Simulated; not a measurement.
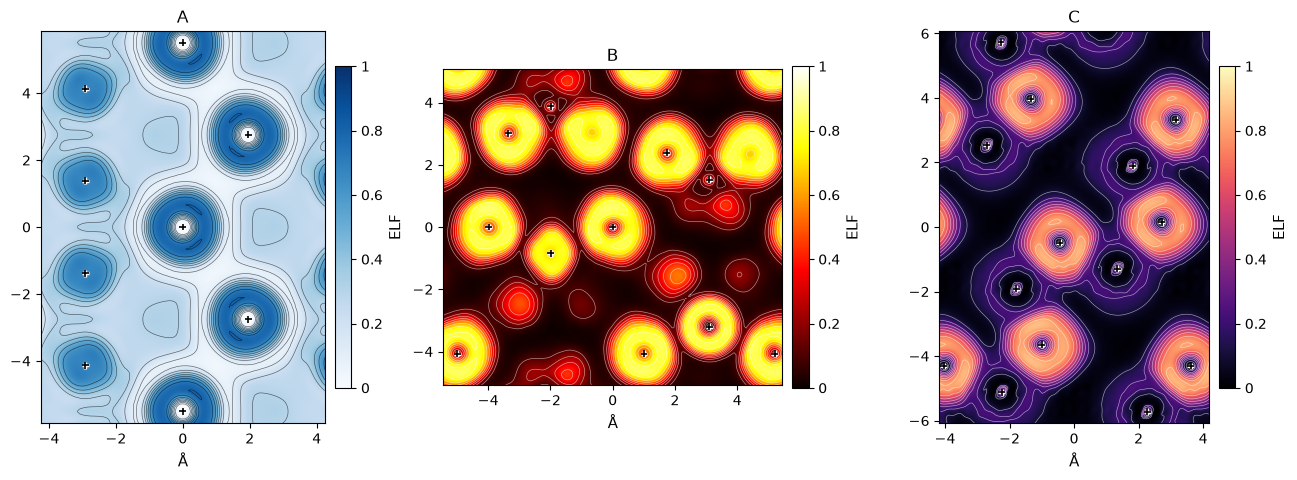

The electron localisation function of 3 systems, each on a plane through atoms (crosses mark nuclei in the plane).

Method: DFT PBE, scalar-relativistic, plane waves, PAW.

System 1: Ga17N18 (cell with a defect), the (11̄0) plane of the calculation cell. Spin-polarised.

```cif
data_structure
_symmetry_space_group_name_H-M 'P 1'
_symmetry_Int_Tables_number 1
_cell_length_a 7.6527
_cell_length_b 7.6527
_cell_length_c 7.6527
_cell_angle_alpha 78.223
_cell_angle_beta 78.223
_cell_angle_gamma 78.223
_cell_volume 423.28
loop_
_atom_site_label
_atom_site_type_symbol
_atom_site_fract_x
_atom_site_fract_y
_atom_site_fract_z
_atom_site_occupancy
Ga1 Ga 0.39133 0.72115 0.38891 1
Ga2 Ga 0.72135 0.05545 0.72458 1
Ga3 Ga 0.39135 0.05545 0.05459 1
Ga4 Ga 0.72134 0.39114 0.38890 1
Ga5 Ga 0.05566 0.72113 0.72460 1
Ga6 Ga 0.72161 0.72140 0.05486 1
Ga7 Ga 0.05485 0.05466 0.38811 1
Ga8 Ga 0.05566 0.39112 0.05460 1
Ga9 Ga 0.44232 0.77885 0.77558 1
Ga10 Ga 0.44280 0.11066 0.44410 1
Ga11 Ga 0.77905 0.44211 0.77558 1
Ga12 Ga 0.44232 0.44212 0.11230 1
Ga13 Ga 0.77814 0.77795 0.44468 1
Ga14 Ga 0.11086 0.11065 0.77606 1
Ga15 Ga 0.77814 0.11123 0.11140 1
Ga16 Ga 0.11084 0.44261 0.44411 1
Ga17 Ga 0.11142 0.77795 0.11140 1
N1 N 0.52828 0.52808 0.86152 1
N2 N 0.51455 0.84708 0.51379 1
N3 N 0.84728 0.18033 0.84781 1
N4 N 0.51455 0.18034 0.18052 1
N5 N 0.84727 0.51436 0.51379 1
N6 N 0.18053 0.84707 0.84781 1
N7 N 0.84776 0.84756 0.18101 1
N8 N 0.18078 0.18059 0.51404 1
N9 N 0.18053 0.51436 0.18053 1
N10 N 0.22060 0.58848 0.55386 1
N11 N 0.23716 0.90315 0.23659 1
N12 N 0.58869 0.22040 0.55384 1
N13 N 0.22062 0.22039 0.92193 1
N14 N 0.57007 0.56988 0.23709 1
N15 N 0.90336 0.90314 0.57041 1
N16 N 0.57009 0.90362 0.90332 1
N17 N 0.90334 0.23696 0.23660 1
N18 N 0.90384 0.56986 0.90333 1
```

System 2: Zr5VSi6O24 (cell with a defect), the (110) plane of the calculation cell. Spin-polarised.

```
V Zr Si O
1.0
     0.00000    6.67752    0.00000
     6.67752    0.00000    0.00000
    -3.33876   -3.33876   -9.03521
V Zr Si O
1 5 6 24
Direct
  0.00000 0.00000 0.00000
  0.66712 0.66712 0.33424
  0.33288 0.33288 0.66576
  0.75000 0.25000 0.50000
  0.41966 0.91966 0.83932
  0.08034 0.58034 0.16068
  0.16329 0.16329 0.32658
  0.83671 0.83671 0.67342
  0.50000 0.50000 0.00000
  0.25000 0.75000 0.50000
  0.91651 0.41651 0.83303
  0.58349 0.08349 0.16697
  0.72163 0.89981 0.79962
  0.37718 0.56027 0.12054
  0.04132 0.22420 0.44840
  0.31057 0.99362 0.62114
  0.97658 0.66230 0.95317
  0.64414 0.32810 0.28829
  0.31057 0.62753 0.62114
  0.97658 0.29087 0.95317
  0.64414 0.96019 0.28829
  0.40708 0.22420 0.44840
  0.07799 0.89981 0.79962
  0.74336 0.56027 0.12054
  0.77580 0.59292 0.55160
  0.43973 0.25664 0.87946
  0.10019 0.92201 0.20038
  0.37247 0.68943 0.37886
  0.03981 0.35586 0.71171
  0.70913 0.02342 0.04683
  0.00638 0.68943 0.37886
  0.67190 0.35586 0.71171
  0.33770 0.02342 0.04683
  0.10019 0.27837 0.20038
  0.77580 0.95868 0.55160
  0.43973 0.62282 0.87946
```

System 3: EuPt2, the (011) plane of the conventional cell. Space group Fd-3m; a generated structure, not necessarily the stable one; built by placing these elements on a known structure type; no Hubbard U on the f states and no spin–orbit coupling; spin-polarised.

```
Eu Pt
1.0
     7.79231    0.00000    0.00000
     0.00000    7.79231    0.00000
     0.00000    0.00000    7.79231
Eu Pt
8 16
Direct
  0.25000 0.25000 0.25000
  0.75000 0.75000 0.25000
  0.75000 0.25000 0.75000
  0.25000 0.75000 0.75000
  0.00000 0.00000 0.00000
  0.50000 0.50000 0.00000
  0.50000 0.00000 0.50000
  0.00000 0.50000 0.50000
  0.62500 0.12500 0.12500
  0.12500 0.62500 0.12500
  0.12500 0.12500 0.62500
  0.62500 0.62500 0.62500
  0.62500 0.37500 0.37500
  0.12500 0.87500 0.37500
  0.12500 0.37500 0.87500
  0.62500 0.87500 0.87500
  0.87500 0.12500 0.37500
  0.37500 0.62500 0.37500
  0.37500 0.12500 0.87500
  0.87500 0.62500 0.87500
  0.87500 0.37500 0.12500
  0.37500 0.87500 0.12500
  0.37500 0.37500 0.62500
  0.87500 0.87500 0.62500
```

> Match each panel to its system.

Panel A is system 3, EuPt2: the plane holds Eu and Pt. Pt–Pt (2.75 Å): the ELF is about 0.30 at the midpoint: no localised pair shows between them. Panel B is system 2, Zr5VSi6O24: the plane holds V, Zr, Si and O. Si–O (1.64 Å): the ELF peaks at about 0.85 between the atoms: a shared but strongly polarised pair. Panel C is system 1, Ga17N18: the plane holds Ga and N. Ga–N (1.92 Å): the ELF peaks at about 0.85 in the valence shell of N, 0.6 Å from its nucleus, and is about 0.50 at the midpoint.

Wall time of the runs: PBE cell relaxation (6 atoms), 44 s; PBE relaxation (2 runs, 35 to 36 atoms), 40 s to 1.9 min each. They ran on 8 threads of Arm Neoverse V1. Launch command of the longest: `dft run input.yaml --threads 8 --pin off --max-ram 16384MiB --backend cpu --events-out ev --progress --plain --runs-dir out`. The times give a sense of scale, and aren't a controlled comparison. The hosts were shared, and the program was a development build.
